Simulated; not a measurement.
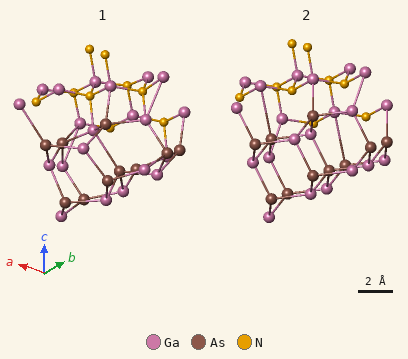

Two geometries of an interface cell of composition Ga5As2N3, drawn at one scale. One is the start of a relaxation, the other its converged end. Style: ball-and-stick. Shown: the atoms within 5.8 Å of the atom that moves most (axes of the cell of the calculation (origin shifted)), from a free direction.

Theory: DFT PBEsol, scalar-relativistic, plane waves, PAW. (plane-wave cutoff 420 eV; k-point mesh 6 × 5 × 2; occupations gaussian; smearing width 0.05 eV; no spin polarisation; cell relaxed at fixed a, b, gamma, alpha, beta; force threshold 0.02 eV/Å; at most 70 steps)

> Which of the two is the end point?

Structure 1 is the relaxed one. Case: film shifted by (0, 0) in the plane. A Ga atom moves most relative to the cell: 0.93 Å roughly along [3 −1 1]. By element the largest moves are Ga 0.93 Å, As 0.79 Å, N 0.40 Å. Cell: a unchanged at 5.658 Å, b unchanged at 8.002 Å, c 15.238 → 14.656 Å (−3.8 %). Volume −3.8 %. Some distances before and after: Ga–N 2.847 → 2.073 Å, As–Ga 3.374 → 2.618 Å, Ga–N 2.828 → 2.077 Å, As–Ga 2.450 → 2.922 Å. New near contacts form: Ga–N (2.85 → 2.07 Å). Among the angles between lasting bonds that change: As–Ga–As 109.5° → 143.5°, As–Ga–Ga 84.0° → 58.6°, Ga–As–Ga 109.5° → 87.8°. The energy falls by 3.566 eV per cell of the calculation in 11 accepted moves (13 points after the start). Largest force component: 1.9 eV/Å at the start, 0.012 eV/Å at the end. Pressure: −3.33 GPa at the start and −0.88 GPa at the end. The line search rejected the trial step at point 8 of the run, counted from 0. The SCF was repeated once at an unchanged geometry on a basis and grid sized afresh for the cell, which shifted the energy by 27.8 meV per cell of the calculation at most.

Run time: the PBEsol cell relaxation behind this (40 atoms in its input) took 76 min (wall time) on 8 threads of Intel Xeon at 2.5 GHz (Skylake/Cascade Lake), with a peak memory of 8.6 GiB. Launch command: `dft run input.yaml --threads 8 --pin off --max-ram 20480MiB --backend cpu --events-out ev --progress --plain --runs-dir out`. The host was shared, so the time is rough. The program was a development build.
